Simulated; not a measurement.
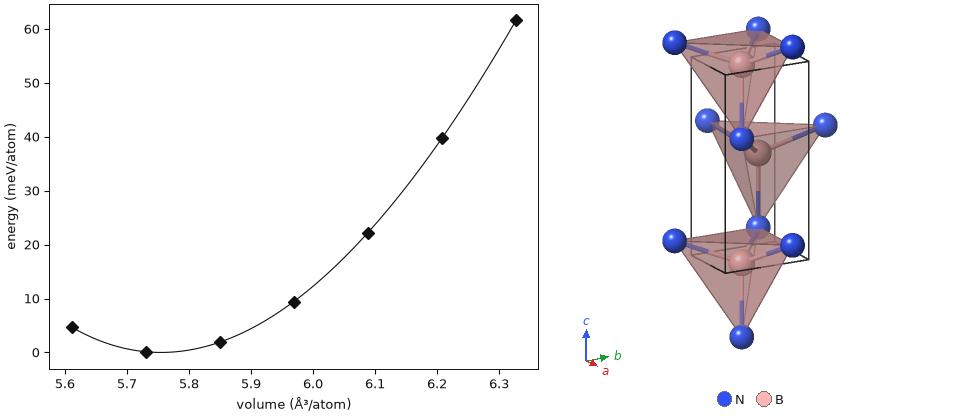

Plotted: energy against volume for BN, space group P6_3mc (No. 186). The conventional cell is drawn beside the plot.

Structure:
```
N B
1.0
     2.55394    0.00000    0.00000
    -1.27697    2.21178    0.00000
     0.00000    0.00000    4.22685
N B
2 2
Cartesian
  0.0000 1.4745 0.5295
  1.2770 0.7373 2.6430
  0.0000 1.4745 2.1123
  1.2770 0.7373 4.2257
```

How it was computed, with an electronic-structure code: plane-wave DFT, no spin polarisation; energies at scaled volumes of the given cell, shape and fractions fixed, counted from the fit's minimum, third-order Birch-Murnaghan fit. Level: LDA.

k mesh 12×12×6; occupations Fermi–Dirac; smearing width 0.05 eV; potentials built-in PAW; wave cutoff 420 eV; density cutoff 1680 eV.

This calculation gives: equilibrium volume 5.75 Å³/atom and bulk modulus 402 GPa.

Now the level changes from LDA to r2SCAN. The second calculation uses wave cutoff 500.0 eV. Predict the effect.

The equilibrium volume rises from 5.75 to 5.90 Å³/atom (+2.6 %) and the bulk modulus falls from 402 to 392 GPa (−2.5 %).

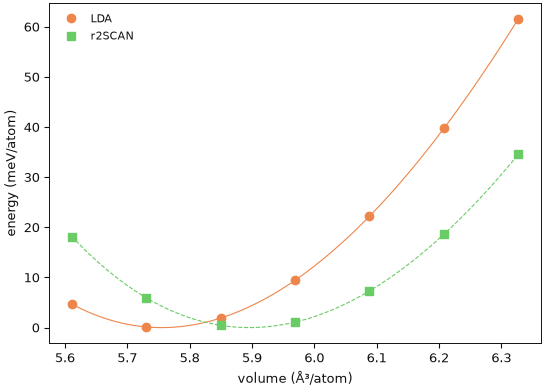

The two results together.

For both, limits of the calculation: the atomic fractions, and in a volume scan the shape, are frozen while scaling, which makes layered, chain and framework solids too stiff.

V0 and the bulk modulus come from third-order Birch–Murnaghan fits.

Wall times with 4 atoms in the input: r2SCAN single point (7 runs), 0.77 to 1.1 s each on 2 threads; LDA single point (7 runs), 1.2 to 1.8 s each on one thread; r2SCAN equation of state, 6.5 s on 2 threads; LDA equation of state, 9.9 s on one thread. They ran on AMD EPYC 9R45 (Zen 5) or Intel Xeon at 2.3 GHz. The times give a sense of scale, and aren't a controlled comparison. The hosts were shared with other jobs. The program was a development build.
